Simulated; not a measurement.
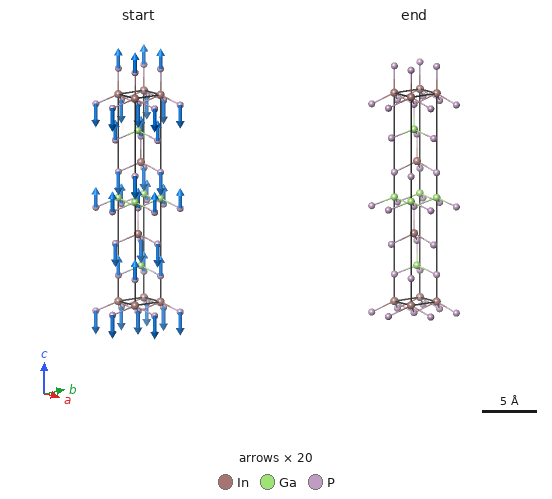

The structure of solid InGaP2 (a generated structure, set up in R3m) (coarse preliminary run) before (left) and after (right) a relaxation, at one scale. The blue arrows give the displacements (the part carried along by the change of the cell is left out), magnified 20 times.

A ball-and-stick model of the conventional cell (3 times the calculation's cell), seen slightly off an axis. Lengths and directions refer to the drawn axes.

Case: Al → In, As → P on all its sites, cell and atoms relaxed.

Theory: DFT PBEsol, scalar-relativistic, plane waves, PAW.

Input file:
```yaml
crystal:
  lattice:
    - [1.9959858811, 1.1523829857, 6.5172614767]
    - [-1.9959858811, 1.1523829857, 6.5172614767]
    - [0.0, -2.3047659715, 6.5172614767]
  atoms:
    - { symbol: In, position: [0.9997717125, 0.9997717125, 0.9997717125] }
    - { symbol: Ga, position: [0.5001340216, 0.5001340216, 0.5001340216] }
    - { symbol: P, position: [0.1250009007, 0.1250009007, 0.1250009007] }
    - { symbol: P, position: [0.6250943652, 0.6250943652, 0.6250943652] }
basis:
  ecutwfc: 420
kpoints:
  mp_grid: { grid: [6, 6, 6] }
hamiltonian:
  xc: pbesol
scf:
  occupations: { method: gaussian, width: 0.1 }
output:
  forces: true
  stress: true
  eigenvalues: true
relax:
  adjacent_minimum: "off"
  f_tol: 0.05
  max_steps: 60
  cell: { stress_tol: 0.5 }
```

Command:
```bash
dft run input.yaml --threads 1 --pin off --max-ram 2560MiB --backend cpu --events-out ev --progress --plain --runs-dir out
```

### Summarise the run.

The energy falls by 36.9 meV per atom in 3 accepted moves (4 points after the start). Largest force component: 1.4 eV/Å at the start, 0.0099 eV/Å at the end. Pressure: 1.64 GPa at the start and 0.01 GPa at the end. At 1 point the geometry stayed and the basis and grid were re-selected for the new cell (energy shift of 0.1 meV per atom at most each time). The atom that moves furthest relative to the cell is P4 (0.11 Å along −c). Largest moves by element: P 0.11 Å, In 0.02 Å. Ga stays in place. Cell: a = b 3.992 → 4.000 Å (+0.2 %), c 19.552 → 19.674 Å (+0.6 %). Volume +1.0 %. Among the contacts that change: In1–P3 2.448 → 2.543 Å, Ga2–P4 2.443 → 2.349 Å, In1–P4 2.442 → 2.494 Å, Ga2–P3 2.445 → 2.420 Å. Bond angles that change, for instance: P4–In1–P4 109.6° → 106.6°, In1–P4–In1 109.6° → 106.6°, In1–P4–Ga2 109.3° → 112.2°. The space group stays R3m (No. 160).

Run time: the PBEsol cell relaxation behind this (4 atoms in its input) took 38 s of wall time on one thread of Intel Xeon at 2.7 GHz, with a peak memory of 0.4 GiB. The host was shared, so the time is rough. The program was a development build.
